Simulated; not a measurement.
Here is a crystal structure:

```cif
data_structure
_symmetry_space_group_name_H-M 'P 1'
_symmetry_Int_Tables_number 1
_cell_length_a 5.2436
_cell_length_b 5.2436
_cell_length_c 5.2436
_cell_angle_alpha 90.000
_cell_angle_beta 90.000
_cell_angle_gamma 90.000
_cell_volume 144.18
loop_
_atom_site_label
_atom_site_type_symbol
_atom_site_fract_x
_atom_site_fract_y
_atom_site_fract_z
_atom_site_occupancy
Zr1 Zr 0.00000 0.00000 0.00000 1
S1 S 0.50000 0.00000 0.00000 1
Zr2 Zr 0.00000 0.50000 0.50000 1
S2 S 0.50000 0.50000 0.50000 1
Zr3 Zr 0.50000 0.00000 0.50000 1
S3 S 0.00000 0.00000 0.50000 1
Zr4 Zr 0.50000 0.50000 0.00000 1
S4 S 0.00000 0.50000 0.00000 1
```

Question: Summarise the structure in words.

Answer: The material is ZrS. It is face-centred cubic, space group Fm-3m (No. 225). In terms of structure types, this is rock salt (NaCl type). With Z = 4, the cell contains 4 Zr, 4 S. The neighbours of Zr are six S in an octahedral arrangement at 2.62 Å. The S atoms are each bonded to six Zr in an octahedral arrangement at 2.62 Å. Not all metal-metal contacts are counted. The bonds build a three-dimensional framework.

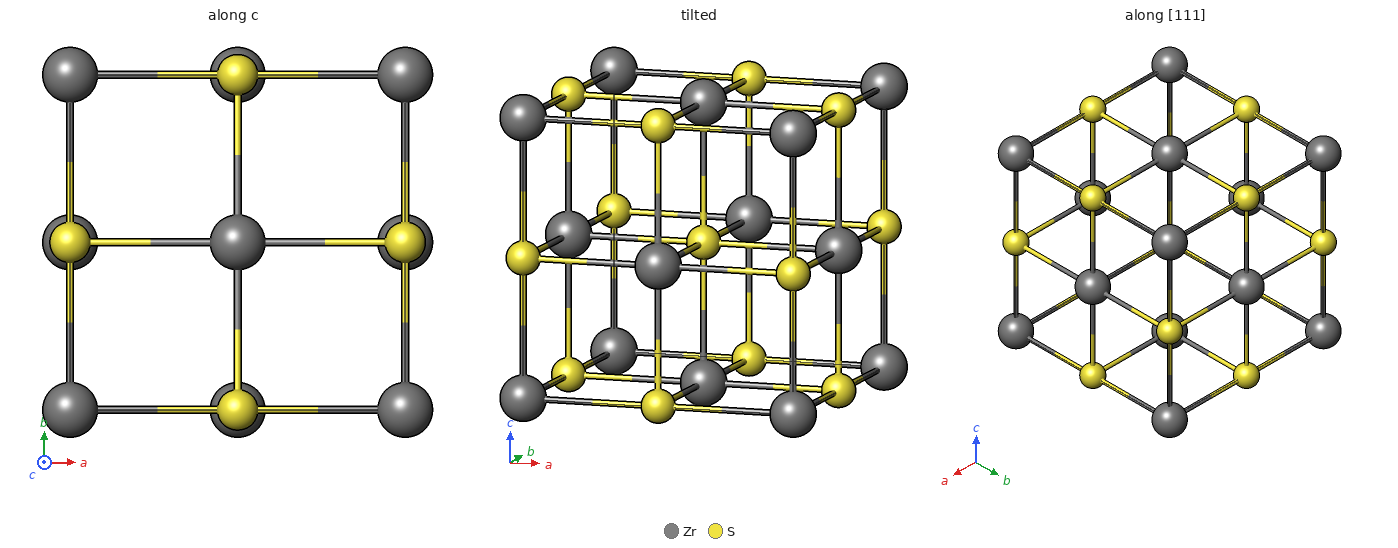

A ball-and-stick rendering, viewed along the c axis, slightly off an axis and along [111]. The outline marks the conventional unit cell. Colours: zirconium grey, sulfur yellow.

The initial geometry was a structure as deposited in the Crystallography Open Database. The cell was then strained or its atoms displaced on purpose. A calculation with the program used it as input.

At this level of theory the cell isn't at rest (stretched, at -6 GPa), so its distances can differ from those at equilibrium, the more so the softer the solid.

The PBEsol single point behind this (2 atoms in its input) took 4.6 s on 2 threads of Intel Xeon at 2.7 GHz, with a peak memory of 0.45 GiB. The command was `dft run input.yaml --threads 2 --pin off --max-ram 5120MiB --backend cpu --events-out ev --progress --plain --runs-dir out`. The host was shared, so the time is rough. The program was a development build.
